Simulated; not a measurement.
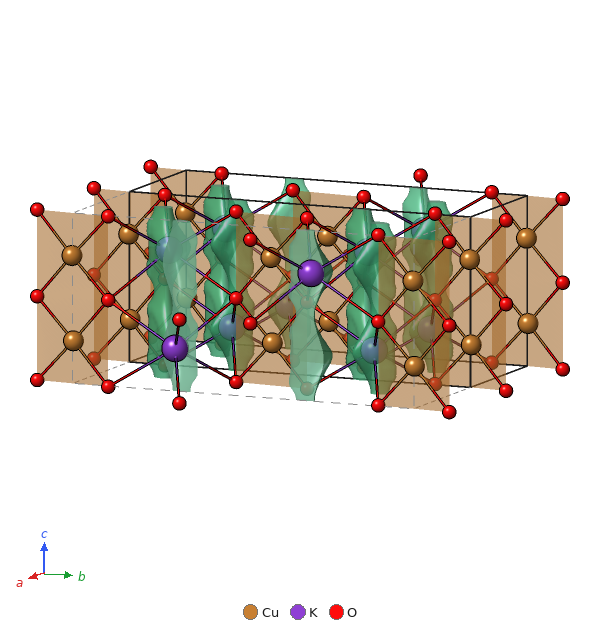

Bond-valence mismatch map for K+ in KCuO₂ in space group Cmcm: the green surface encloses the points where |V − 1| < 0.5 v.u. (2×1×1 cells, view slightly off an axis). Pale faces close the region where the drawn box cuts it.

At each point the valence sum V of a K+ ion is computed from the anions within 5 Å (s = exp((R0 − d)/b), R0 fitted to published crystal structures with b = 0.37 Å; R0: K+–O 2.088 Å). Points too close to the other cations are excluded (2.7 Å from Cu). The other K+ ions are ignored. This is an empirical screen for pathways, not an energy calculation.

Source of the atomic positions: the geometry relaxed with DFT, PAW plane waves, r2scan.

```xyz
16
Lattice="4.3760 0.0000 0.0000 0.0000 11.7018 0.0000 0.0000 0.0000 5.4183" Properties=species:S:1:pos:R:3 pbc="T T T"
Cu    0.0000    0.0260    1.3546
Cu    2.1880    5.8249    4.0637
K     0.0000    3.5167    1.3546
K     2.1880    2.3342    4.0637
O     0.0000    1.2175    5.3952
O     2.1880    4.6333    2.6861
O     2.1880    4.6333    0.0231
O     0.0000    1.2175    2.7322
Cu    2.1880    5.8769    1.3546
Cu    0.0000   11.6758    4.0637
K     2.1880    9.3676    1.3546
K     0.0000    8.1851    4.0637
O     2.1880    7.0684    5.3952
O     0.0000   10.4842    2.6861
O     0.0000   10.4842    0.0231
O     2.1880    7.0684    2.7322
```

### What pathways for K+ does the map suggest at this level (counting the regions that come within 0.6 Å of a K site)?

The regions form one-dimensional channels along [001].

### At which mismatch do paths open?

From a mismatch of about 0.35 v.u. the regions form one-dimensional channels along [001]. From a mismatch of about 0.60 v.u. the regions form a two-dimensional network in layers parallel to (010). No third dimension opens below 0.7 v.u. These are grid estimates, good to about 0.1 v.u.

### What is the valence sum at the K sites themselves?

1.01 v.u., against the formal 1.

Cost: the run behind this (8 atoms in its input) took 1.7 min of wall time on 2 threads (processor not recorded). The command was `dft run input.yaml --threads 2 --pin off --max-ram 3584MiB --backend cpu --events-out ev --progress --plain --runs-dir out`. The program was a development build.
